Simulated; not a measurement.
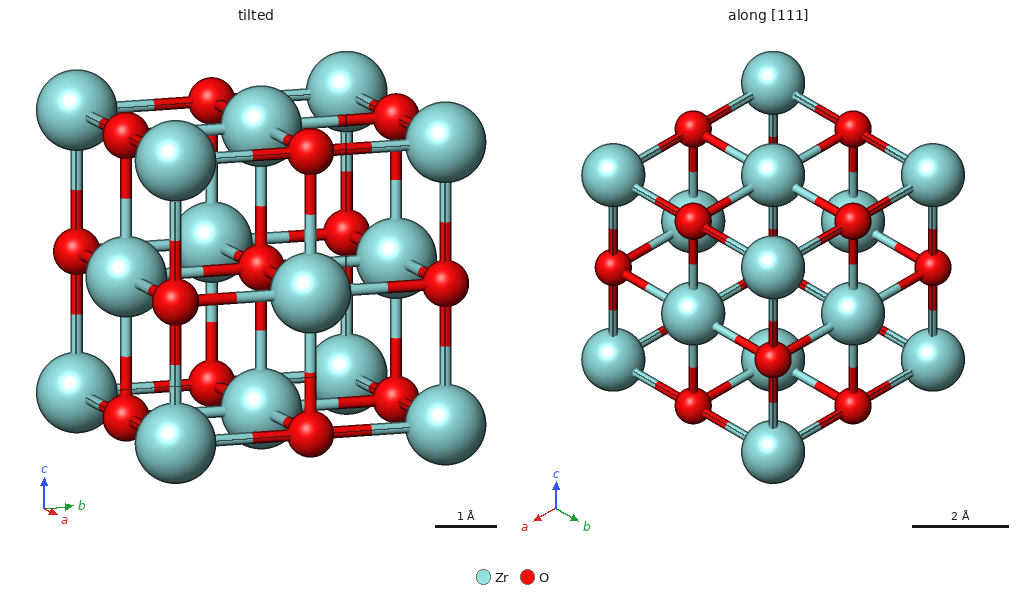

The image is a ball-and-stick drawing of a crystal, viewed slightly off an axis and along [111]. Lines trace the edges of the conventional unit cell. Cell: a = 4.754 Å, b = 4.754 Å, c = 4.754 Å, α = 90.00°, β = 90.00°, γ = 90.00°.

What can be read from this drawing?

Its composition is ZrO. The lattice is face-centred cubic and the space group Fm-3m (No. 225). Its structure type: rock salt (NaCl type). One cell contains 4 Zr, 4 O, 8 atoms in all. Each Zr has six O in an octahedral arrangement at about 2.4 Å. O bonds to six Zr in an octahedral arrangement at about 2.4 Å. Not all metal-metal contacts are counted. The bonds build a three-dimensional framework.

Provenance: a structure as deposited in the Crystallography Open Database. The cell was then strained or its atoms displaced on purpose. It was run through an electronic-structure code as a DFT input.

At this level of theory the cell isn't at rest (stretched, at -22 GPa), so its distances can differ from those at equilibrium, the more so the softer the solid.

Run time: the PBEsol single point behind this (2 atoms in its input) took 4.9 s (wall time) on one thread (processor not recorded). Launch command: `dft run input.yaml --threads 1 --pin off --max-ram 1331MiB --backend cpu --events-out ev --progress --plain --runs-dir out`. The program was a development build.
